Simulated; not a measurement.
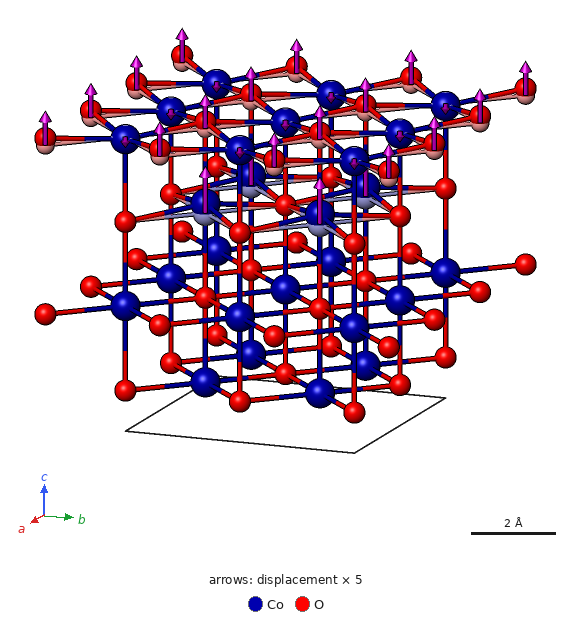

A constrained relaxation of a slab of composition CoO (cut from the Fm-3m phase). The starting structure is drawn faded, the final one solid; purple arrows show the displacements, 5 times their true length.

The picture is a ball-and-stick view of the 2 × 2 repeat of the cell, outlined in the plane, without the vacuum, seen slightly off an axis.

Case: clean slab, lower half held. The slab is the (1 0 0) face of CoO. 4 atoms are held fixed.

The calculation used an electronic-structure code, DFT PBEsol, scalar-relativistic, plane waves, PAW.

The input:
```yaml
crystal:
  lattice:
    - [2.9464519439, 0.0, 0.0]
    - [0.0, 2.9464519439, 0.0]
    - [0.0, 0.0, 23.2503684499]
  atoms:
    - { symbol: Co, position: [0.5, 0.5, 0.3655856043], spin: 2.57 }
    - { symbol: O, position: [0.0, 0.0, 0.3655856043], spin: 0.32 }
    - { symbol: Co, position: [0.0, 0.0, 0.4551952014], spin: 2.57 }
    - { symbol: O, position: [0.5, 0.5, 0.4551952014], spin: 0.32 }
    - { symbol: Co, position: [0.5, 0.5, 0.5448047986], spin: 2.57 }
    - { symbol: O, position: [0.0, 0.0, 0.5448047986], spin: 0.32 }
    - { symbol: Co, position: [0.0, 0.0, 0.6344143957], spin: 2.57 }
    - { symbol: O, position: [0.5, 0.5, 0.6344143957], spin: 0.32 }
basis:
  ecutwfc: 420
kpoints:
  mp_grid: { grid: [10, 10, 1] }
hamiltonian:
  xc: pbesol
scf:
  occupations: { method: gaussian, width: 0.1 }
output:
  forces: true
  eigenvalues: true
  populations: true
  write_density: true
  write_potential: true
  elf: true
  volumetric_format: npy
magnetization:
  spin_polarized: true
relax:
  adjacent_minimum: "off"
  f_tol: 0.03
  max_steps: 70
  constraints: [{ sites: [0, 1, 2, 3] }]
efield:
  axis: 3
  dipole_correction: true
  ramp_width: 0.04
```

Run as
```bash
dft run input.yaml --threads 2 --pin off --max-ram 5120MiB --backend cpu --events-out ev --progress --plain --runs-dir out
```

Which element moves most?

Answer. Cobalt: up to 0.23 Å, against 0.17 Å for oxygen.

What happened in the run?

Answer. The energy falls by 74.5 meV per cell of the calculation in 5 accepted moves (6 points after the start). Largest force component left free by the constraints: 0.38 eV/Å at the start, 0.024 eV/Å at the end. 1 step only repeated the SCF at the same geometry. The largest move is that of Co5, 0.23 Å along the normal (+c). By element the largest moves are Co 0.23 Å, O 0.17 Å. The cell stays as it was. Among the contacts that change: O4–Co5 2.083 → 2.318 Å, Co5–O8 2.083 → 2.021 Å, O6–Co7 2.083 → 2.035 Å, Co5–O6 2.083 → 2.098 Å. Bond angles that change, for instance: Co7–O8–Co7 180.0° → 167.5°, O8–Co7–O8 180.0° → 167.5°, Co3–O6–Co5 90.0° → 96.7°. The run may lie on a higher electronic state than the lowest, so the end point isn't shown to be the ground-state structure.

A run of the PBEsol relaxation behind this (8 atoms in its input) took 4.8 min of wall time on 2 threads of AMD EPYC 7R43 (Zen 3), with a peak memory of 0.76 GiB. The host was shared with other jobs. The program was a development build.
